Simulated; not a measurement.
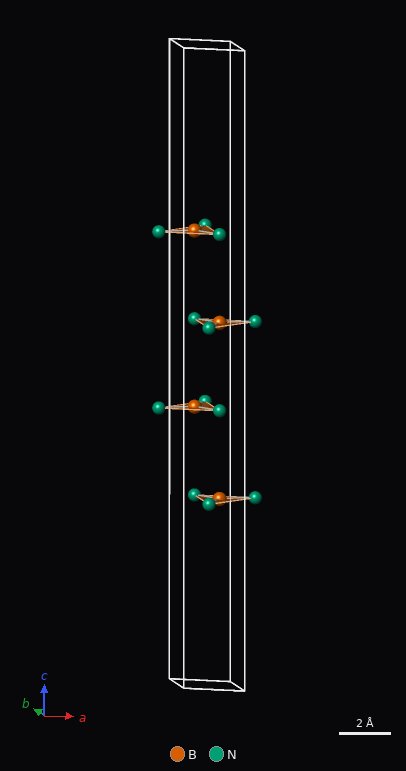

This polyhedral model is shown from the side at a slight tilt. The edges of the simulation cell are marked. A few atoms beyond the faces are included.

BN, a = 2.50 Å, b = 2.50 Å, c = 25.53 Å, α = 90.00°, β = 90.00°, γ = 120.00°.

Setup: unnamed code, DFT PBEsol, scalar-relativistic, plane waves, PAW; E_cut = 420 eV, a 12×12×1 k-point grid, Gaussian smearing of 0.05 eV, no spin polarisation.

**Metal or not?**

An insulator at this level, with a gap of 4.32 eV on the k-mesh (the true edges may lie between mesh points, so the gap can be somewhat smaller).

Provenance: a structure based on an entry of the Crystallography Open Database, from which, or from its relaxed cell, a slab was cut. The atoms were relaxed in a fixed cell with DFT PBEsol, scalar-relativistic, plane waves, PAW.

Cost: the PBEsol relaxation behind this (8 atoms in its input) needed 46 s of wall time on one thread of Intel Xeon at 2.5 GHz (Skylake/Cascade Lake), with a peak memory of 0.38 GiB. The host was shared, so the time is rough. The program was a development build.
